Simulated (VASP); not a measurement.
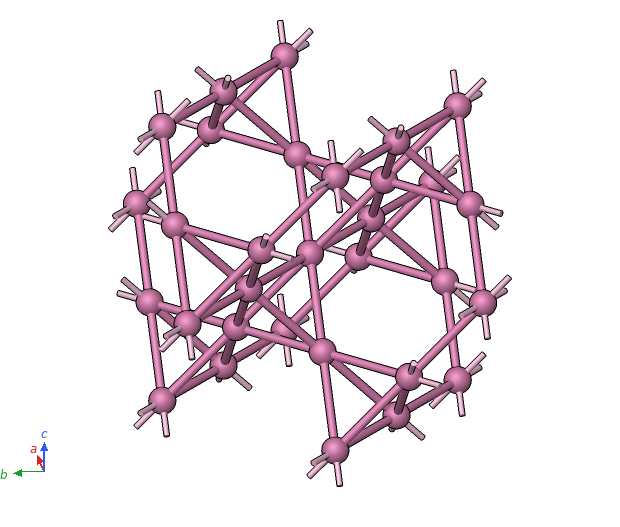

A cut-out of a periodic net derived from a crystal structure. Nodes are coloured by topological kind. Short stubs are edges that leave the cut-out.

Question: What net is this?

Answer: A uninodal 6-connected, three-periodic net. It is the crs net, known from the B net of the cubic Laves phase and of pyrochlore.

Question: Give point symbol and coordination sequence.

Answer: 3⁶·6⁶·7³, sequence 6, 18, 48, 78, 126.

Origin of the net. The compound is LaRu₂ (space group Fd-3m, No. 227), taken as the end point of a relaxation with VASP Kohn-Sham DFT of a periodic cell, PW91, VASP PAW PBE potentials, recommended (VASP 6.6.1). Bonds are taken as Ru–Ru below 3.1 Å; La is left out of the net, as the electropositive filling of the structure; no other contact counts. Atoms with one bond or none are removed and atoms with two bonds are replaced by edges, until no such atom is left. Ru is a 6-connected node.

The PW91 cell relaxation behind this (6 atoms in its input) took 4.1 min on one MPI rank of Intel Xeon 6975P-C (Granite Rapids). Command: `mpirun -np 1 vasp_std > vasp.out`. The host was shared, so the time is rough.
